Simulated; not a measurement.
# Ti$_{15}$WO$_{32}$: geometry relaxation (part 3 of 3)

Continued. System: Ti$_{15}$WO$_{32}$ (defect cell, 48 atoms in the cell). Method: DFT PBE, scalar-relativistic, plane waves, PAW, spin-polarised; cutoff 420 eV, 2×2×2 k-mesh, Gaussian smearing of 0.05 eV, collinear spins. The structure derives from an entry of the Crystallography Open Database.

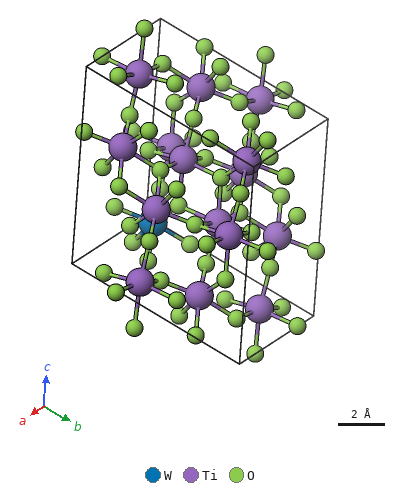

Figure 1. The geometry at step 6 of the log (ball-and-stick view of the cell of the calculation, seen slightly off an axis; bonded neighbours outside the cell are drawn too).

**Output, continued**
```
--- Forces (eV/Å), atoms counted from 1 ---
  atom   1  W     -0.00559265     0.00251884    -0.00516048
  atom   2  Ti    -0.00439491     0.02811083     0.00323926
  atom   3  Ti     0.00518720    -0.01931413    -0.00193913
  atom   4  Ti     0.00446023     0.00854128     0.00940146
  atom   5  Ti     0.00593686    -0.00190306    -0.00807371
  atom   6  Ti    -0.00305792    -0.03166287     0.01750642
  atom   7  Ti    -0.01364423    -0.00672231     0.00923587
  atom   8  Ti     0.00684891    -0.02446054    -0.01640063
  atom   9  Ti    -0.01339694    -0.00786132    -0.01314781
  atom  10  Ti     0.01216313    -0.00976286     0.00452504
  atom  11  Ti     0.01487636    -0.01196849     0.02098481
  atom  12  Ti    -0.01957715    -0.00811197    -0.03085907
  atom  13  Ti     0.01904981    -0.00842487     0.01267505
  atom  14  Ti     0.01850817     0.00126652     0.01135317
  atom  15  Ti    -0.01802284    -0.00115552    -0.02339020
  atom  16  Ti    -0.01935377     0.00207351    -0.00601745
  atom  17  O     -0.01894226    -0.00067988     0.00509690
  atom  18  O      0.01405849     0.00869963     0.00388940
  atom  19  O      0.01377956     0.00930116    -0.00299331
  atom  20  O     -0.01908401    -0.01248295    -0.00438852
  atom  21  O     -0.01132923     0.00155953     0.00647906
  atom  22  O      0.02124940     0.01497425    -0.02317415
  atom  23  O      0.01153127     0.01390600     0.01024740
  atom  24  O      0.01186314     0.00035840    -0.00370674
  atom  25  O     -0.01095681     0.01293673    -0.00075808
  atom  26  O     -0.01752533     0.00433134     0.00320052
  atom  27  O      0.02534781    -0.01137760    -0.00731556
  atom  28  O     -0.01916385     0.01423157     0.02021821
  atom  29  O     -0.01160444     0.00700349    -0.00020114
  atom  30  O      0.02633715    -0.00470510    -0.00516112
  atom  31  O      0.00853154    -0.00485635     0.00093426
  atom  32  O     -0.01606903     0.01257362     0.00200905
  atom  33  O      0.00745608     0.02643551    -0.00487795
  atom  34  O     -0.00668937     0.00857795    -0.01921112
  atom  35  O     -0.00129213     0.00032838    -0.01131547
  atom  36  O      0.00241707    -0.01018323     0.00343874
  atom  37  O     -0.02066703     0.00262153     0.01364673
  atom  38  O     -0.00170961    -0.00693993     0.00822570
  atom  39  O     -0.00355886    -0.01376363     0.00276375
  atom  40  O      0.01032953     0.01653101    -0.00113949
  atom  41  O     -0.01969281     0.02627609    -0.00083094
  atom  42  O     -0.00279956    -0.01554753     0.01096409
  atom  43  O      0.00221301    -0.00889413    -0.00968126
  atom  44  O      0.02755165    -0.00649034    -0.01743933
  atom  45  O     -0.00598024     0.01483346     0.00407051
  atom  46  O      0.00686071     0.00397425     0.01526034
  atom  47  O      0.00553945    -0.00001906     0.01517536
  atom  48  O      0.00200999    -0.01469693     0.00264564
  max |Σ_I F_I| component: 1.97e-5 eV/Å
--- Relaxed structure (6 steps of the walk, 6 accepted, 0 SCFs on fresh bases) ---
  F+E_penalty+E_count = -66099.53248984 eV   max|allowed force component| = 3.166e-2 eV/Å
  atoms:
    - { symbol: W, position: [0.2043287161377224, 0.1250199694065573, 0.07904920747381174] }
    - { symbol: Ti, position: [0.7112478962358808, 0.6250207368912564, 0.08612251356369574] }
    - { symbol: Ti, position: [0.7095288667157479, 0.12493025875296113, 0.5841921501801737] }
    - { symbol: Ti, position: [0.21101296534118363, 0.6249793211045054, 0.5858090515775309] }
    - { symbol: Ti, position: [0.04121874146445431, 0.12931630228701224, 0.4227409552446161] }
    - { symbol: Ti, position: [0.5420318764696701, 0.6325705452590631, 0.4177849471345163] }
    - { symbol: Ti, position: [0.5437482234505495, 0.12080586748751307, 0.9117028159767095] }
    - { symbol: Ti, position: [0.03527707588636528, 0.61739300587245, 0.9092038732470284] }
    - { symbol: Ti, position: [0.7878570344613698, 0.37383975424952565, 0.41385221244118336] }
    - { symbol: Ti, position: [0.29043047701299274, 0.876316695997163, 0.4138079657913162] }
    - { symbol: Ti, position: [0.29145098301993044, 0.3784430869134878, 0.9140723039524467] }
    - { symbol: Ti, position: [0.7859979475180856, 0.8717740239888954, 0.9129026893522221] }
    - { symbol: Ti, position: [0.9572262844516604, 0.38077847985165714, 0.08982545672914452] }
    - { symbol: Ti, position: [0.46337078952312705, 0.8747347572346377, 0.08515437361339645] }
    - { symbol: Ti, position: [0.46094935772171763, 0.3754217480587784, 0.588519438151087] }
    - { symbol: Ti, position: [0.9593855534739226, 0.8693135683051052, 0.5761811053335542] }
    - { symbol: O, position: [0.39519723553896147, 0.3408265751542007, 0.32133687221658414] }
    - { symbol: O, position: [0.8998290675950217, 0.8436322801281164, 0.3258736645268968] }
    - { symbol: O, position: [0.899464712803082, 0.34383570101571703, 0.8245102008813505] }
    - { symbol: O, position: [0.39983647374573045, 0.8433336992530448, 0.826256998780944] }
    - { symbol: O, position: [0.02152842909851043, 0.07606204538688029, 0.17931377799825907] }
    - { symbol: O, position: [0.5176466692522464, 0.572344655805708, 0.17291467497967242] }
    - { symbol: O, position: [0.5186857869354409, 0.07349902617366022, 0.6723451612716566] }
    - { symbol: O, position: [0.018899451084341774, 0.5759440812307915, 0.6745567444823826] }
    - { symbol: O, position: [0.8490402328457052, 0.1763545117563634, 0.44483444246534104] }
    - { symbol: O, position: [0.3488862041029286, 0.6741044831088547, 0.44272427127596115] }
    - { symbol: O, position: [0.3535337200852954, 0.1737501632340941, 0.9451988257702585] }
    - { symbol: O, position: [0.8507129427429246, 0.6775677365606421, 0.9449732680779985] }
    - { symbol: O, position: [0.7324894306492333, 0.4063539436155166, 0.05593166620073051] }
    - { symbol: O, position: [0.2307341986851027, 0.9091243316246397, 0.054036550390311744] }
    - { symbol: O, position: [0.2331261264916867, 0.40671902199873083, 0.556235549946575] }
    - { symbol: O, position: [0.730900322064415, 0.9061167894664035, 0.5553418213978707] }
    - { symbol: O, position: [0.5998779866115858, 0.1545304724776514, 0.17392045726042388] }
    - { symbol: O, position: [0.10085735620204658, 0.6565716528388201, 0.17396644268602854] }
    - { symbol: O, position: [0.10113584138143683, 0.1556070764182063, 0.6770554434136398] }
    - { symbol: O, position: [0.5988867692287732, 0.6548807372062599, 0.6725656189356899] }
    - { symbol: O, position: [0.9805386999621528, 0.42553449968608814, 0.3260771521914866] }
    - { symbol: O, position: [0.48056431760723994, 0.9254268054392896, 0.32439706815579056] }
    - { symbol: O, position: [0.4824909052402543, 0.4261896638385585, 0.8270728671720403] }
    - { symbol: O, position: [0.9824355304682555, 0.9271821085918397, 0.8242557721622008] }
    - { symbol: O, position: [0.14739215892699192, 0.3229906836852863, 0.0551155096109643] }
    - { symbol: O, position: [0.6510224994014205, 0.8237131115932872, 0.05609384522085868] }
    - { symbol: O, position: [0.6493602016131081, 0.3246653083545758, 0.5549377700848284] }
    - { symbol: O, position: [0.15085573847209574, 0.8244262668931085, 0.5547285067937484] }
    - { symbol: O, position: [0.26980142071635005, 0.09560300267138157, 0.44523838098073076] }
    - { symbol: O, position: [0.7677769103691435, 0.593508917255734, 0.4441170667652476] }
    - { symbol: O, position: [0.7716959818132252, 0.0943677898758917, 0.9452406708223031] }
    - { symbol: O, position: [0.2679279190809153, 0.595080999700089, 0.9437716509187943] }
--- Löwdin populations: 48 sites ---
  site symbol       q [e]    m [muB]
     0      W     12.2875     0.6337
     1     Ti     10.6506     0.0491
     2     Ti     10.6513     0.0400
     3     Ti     10.6601     0.0963
     4     Ti     10.6672     0.1671
     5     Ti     10.6629     0.0987
     6     Ti     10.6675     0.1672
     7     Ti     10.6629     0.0984
     8     Ti     10.6519     0.0325
     9     Ti     10.6518     0.0323
    10     Ti     10.6635     0.0852
    11     Ti     10.6633     0.0859
    12     Ti     10.6554     0.0682
    13     Ti     10.6579     0.0720
    14     Ti     10.6580     0.0722
    15     Ti     10.6554     0.0684
    16      O      6.6360    -0.0116
    17      O      6.6383    -0.0026
    18      O      6.6330    -0.0029
    19      O      6.6432    -0.0072
    20      O      6.6416    -0.0005
    21      O      6.6517    -0.0040
    22      O      6.6429    -0.0049
    23      O      6.6435    -0.0062
    24      O      6.6427    -0.0049
    25      O      6.6435    -0.0062
    26      O      6.6413    -0.0005
    27      O      6.6518    -0.0040
    28      O      6.6385    -0.0026
    29      O      6.6361    -0.0115
    30      O      6.6431    -0.0072
    31      O      6.6329    -0.0029
    32      O      6.6453    -0.0033
    33      O      6.6424    -0.0017
    34      O      6.6454    -0.0017
    35      O      6.6410    -0.0053
    36      O      6.6383    -0.0033
    37      O      6.6437    -0.0013
    38      O      6.6299    -0.0028
    39      O      6.6593     0.0014
    40      O      6.6593     0.0014
    41      O      6.6300    -0.0029
    42      O      6.6436    -0.0013
    43      O      6.6385    -0.0033
    44      O      6.6453    -0.0033
    45      O      6.6423    -0.0017
    46      O      6.6452    -0.0017
    47      O      6.6408    -0.0052
  spilling = 0.003322 (of n_electrons = 386.000000)
settings of this run that can trade accuracy for cost: output.eigenvalues: false. Do not mix this run's numbers with those of runs without the same settings; the input reference describes each key
```

**Trajectory as extended XYZ (Å, eV, eV/Å), 2 of the 6 frames kept, from step=1 to step=6**
```
48
Lattice="-4.5150 5.4970 4.9390 4.5150 -5.4970 4.9390 4.5150 5.4970 -4.9390" Properties=species:S:1:pos:R:3:forces:R:3 step=1 energy=-66098.35954
W    -0.0147    0.9612    1.2560    0.2083  -1.5493  -0.7611
Ti    0.0000    0.9400    6.1738    0.0319   0.3027   0.1670
Ti    0.0000    6.4370    1.2348   -0.0264   0.1242   0.0091
Ti    4.5150    0.9400    1.2348    0.0324  -0.0325   0.0656
Ti    2.2575    1.8085   -1.2348    0.3494   0.1222  -0.3635
Ti    2.2575    1.8085    3.7043    0.8821  -0.0252   1.0645
Ti    2.2575    7.3055   -1.2348   -0.3864   0.0346   0.2687
Ti    6.7725    1.8085   -1.2348   -0.4731  -0.1945  -0.9971
Ti    0.0000    4.5570    3.7043    0.0543   0.0927   0.1643
Ti    4.5150   -0.9400    3.7043   -0.0862   0.0701  -0.1650
Ti    4.5101    4.5404   -1.2009    0.0125  -0.4552   0.1152
Ti    4.5424    4.5655    3.7217   -0.3390  -0.6823  -0.9261
Ti   -2.2575    3.6885    6.1738    0.5909  -0.3788  -0.0225
Ti    2.2575   -1.8085    6.1738   -0.4371   0.7188   0.3248
Ti    2.2575    3.6885    1.2348    0.5141   0.5523  -0.0164
Ti    2.2575    3.6885    6.1738   -0.6179  -0.4685   0.2260
O     1.2669    2.0384    2.0612   -0.5196   0.4184  -0.2818
O     1.2913    2.0669    6.9739   -0.7677  -0.1147   0.0639
O     1.2913    7.5639    2.0349   -0.6633  -0.0855   0.1850
O     5.8063    2.0669    2.0349   -0.5221  -0.0882  -0.0247
O     0.9299    0.6568   -0.4796    1.0573   0.6789   0.5698
O     0.9662    0.6816    4.5044    0.5392  -0.0346  -0.0964
O     0.9662    6.1786   -0.4346    0.7478   0.0984   0.0911
O     5.4812    0.6816   -0.4346    0.8364   0.1327   0.1427
O    -0.9662    6.1786    2.9041   -0.7139   0.0662  -0.0950
O     3.5488    0.6816    2.9041   -0.8103   0.0919  -0.1261
O     3.5427    6.1155   -2.0585   -1.1637   0.6814   0.5377
O     3.5488    6.1786    2.9041   -0.8467   0.1294  -0.0081
O    -1.2913    2.0669    5.3736    0.7695  -0.1733  -0.1568
O     3.2308   -3.4146    5.3836    0.7768  -0.0752  -0.0371
O     3.2237    2.0669    0.4346    0.3853  -0.0326   0.0589
O     3.2237    2.0669    5.3736    0.6924  -0.0396  -0.1251
O    -1.2913    3.4301    2.9041    0.7181  -0.1434  -0.1846
O     3.2237   -2.0669    2.9041    0.7177   0.1247  -0.0213
O     3.2237    3.4301   -2.0349    0.7904   0.0918  -0.0466
O     3.2237    3.4301    2.9041    0.5263   0.0388  -0.1896
O    -0.9662    4.8154    5.3736   -0.7698  -0.0922  -0.1419
O     3.5488   -0.6816    5.3736   -0.7052  -0.1756  -0.1027
O     3.5488    4.8154    0.4346   -0.7958  -0.1142  -0.0718
O     3.5364    4.8292    5.4119   -0.3740   0.3222  -0.2913
O     0.9771   -0.6982    2.0198    0.3239   0.5806   0.1501
O     0.9662   -0.6816    6.9739    0.6695  -0.1375   0.1973
O     0.9662    4.8154    2.0349    0.7238  -0.2699   0.0791
O     5.4812   -0.6816    2.0349    0.7327  -0.1086   0.1211
O     1.2913    3.4301   -0.4346   -0.6865  -0.1160   0.2809
O     1.2913    3.4301    4.5044   -0.7088   0.1525   0.0480
O     1.2913    8.9271   -0.4346   -0.7388   0.0627   0.1242
O     5.8063    3.4301   -0.4346   -0.5310  -0.1009   0.1977
48
Lattice="-4.5150 5.4970 4.9390 4.5150 -5.4970 4.9390 4.5150 5.4970 -4.9390" Properties=species:S:1:pos:R:3:forces:R:3 step=6 energy=-66099.53249
W    -0.0012    0.8705    1.2362   -0.0056   0.0025  -0.0052
Ti   -0.0005    0.9474    6.1745   -0.0044   0.0281   0.0032
Ti   -0.0018    6.4248    1.2361    0.0052  -0.0193  -0.0019
Ti    4.5140    0.9446    1.2357    0.0045   0.0085   0.0094
Ti    2.3064    1.8395   -1.2456    0.0059  -0.0019  -0.0081
Ti    2.2951    1.7989    3.7379   -0.0031  -0.0317   0.0175
Ti    2.2068    7.3365   -1.2207   -0.0136  -0.0067   0.0092
Ti    6.7333    1.7980   -1.2670    0.0068  -0.0245  -0.0164
Ti   -0.0007    4.5508    3.6936   -0.0134  -0.0079  -0.0131
Ti    4.5136   -0.9459    3.7188    0.0122  -0.0098   0.0045
Ti    4.5198    4.5465   -1.2060    0.0149  -0.0120   0.0210
Ti    4.5090    4.5467    3.6789   -0.0196  -0.0081  -0.0309
Ti   -2.1971    3.6625    6.1648    0.0191  -0.0084   0.0127
Ti    2.2418   -1.7932    6.1883    0.0185   0.0013   0.0114
Ti    2.2710    3.7052    1.2241   -0.0180  -0.0012  -0.0234
Ti    2.1948    3.6624    6.1862   -0.0194   0.0021  -0.0060
O     1.2054    2.0653    2.0481   -0.0189  -0.0007   0.0051
O     1.2176    2.1002    7.0015    0.0141   0.0087   0.0039
O     1.2140    7.5866    2.0684    0.0138   0.0093  -0.0030
O     5.7329    2.1040    2.0591   -0.0191  -0.0125  -0.0044
O     1.0558    0.6859   -0.4036   -0.0113   0.0016   0.0065
O     1.0277    0.6498    4.5294    0.0212   0.0150  -0.0232
O     1.0256    6.1431   -0.3959    0.0115   0.0139   0.0102
O     5.5607    0.6460   -0.3937    0.0119   0.0004  -0.0037
O    -1.0287    6.1430    2.8674   -0.0110   0.0129  -0.0008
O     3.4673    0.6459    2.8659   -0.0175   0.0043   0.0032
O     3.4558    6.1840   -2.0641    0.0253  -0.0114  -0.0073
O     3.4848    6.1463    2.8810   -0.0192   0.0142   0.0202
O    -1.2200    2.1002    5.3485   -0.0116   0.0070  -0.0002
O     3.3069   -3.4321    5.3629    0.0263  -0.0047  -0.0052
O     3.2952    2.1034    0.4129    0.0085  -0.0049   0.0009
O     3.2985    2.0895    5.3424   -0.0161   0.0126   0.0020
O    -1.2255    3.4041    2.8670    0.0075   0.0264  -0.0049
O     3.2945   -2.0985    2.8817   -0.0067   0.0086  -0.0192
O     3.3028    3.4223   -2.0759   -0.0013   0.0003  -0.0113
O     3.2894    3.3893    2.8706    0.0024  -0.0102   0.0034
O    -1.0336    4.8433    5.3341   -0.0207   0.0026   0.0136
O     3.4732   -0.6622    5.3420   -0.0017  -0.0069   0.0082
O     3.4800    4.8559    0.4031   -0.0036  -0.0138   0.0028
O     3.4720    4.8347    5.3606    0.0103   0.0165  -0.0011
O     1.0417   -0.6623    2.0510   -0.0197   0.0263  -0.0008
O     1.0330   -0.6409    7.0067   -0.0028  -0.0155   0.0110
O     1.0395    4.8353    2.0699    0.0022  -0.0089  -0.0097
O     5.5458   -0.6533    2.0771    0.0276  -0.0065  -0.0174
O     1.2237    3.4050   -0.3943   -0.0060   0.0148   0.0041
O     1.2184    3.3993    4.5299    0.0069   0.0040   0.0153
O     1.2096    8.9193   -0.3911    0.0055   0.0000   0.0152
O     5.7382    3.3896   -0.3989    0.0020  -0.0147   0.0026
```

Cost: the run behind this (48 atoms in its input) took 3.1 min of wall time on 4 threads of Intel Xeon 6975P-C (Granite Rapids), with a peak memory of 3.4 GiB. Command: `dft run input.yaml --threads 4 --pin off --max-ram 10240MiB --backend cpu --events-out ev --progress --plain --runs-dir out`. The host was shared, so the time is rough. The program was a development build.
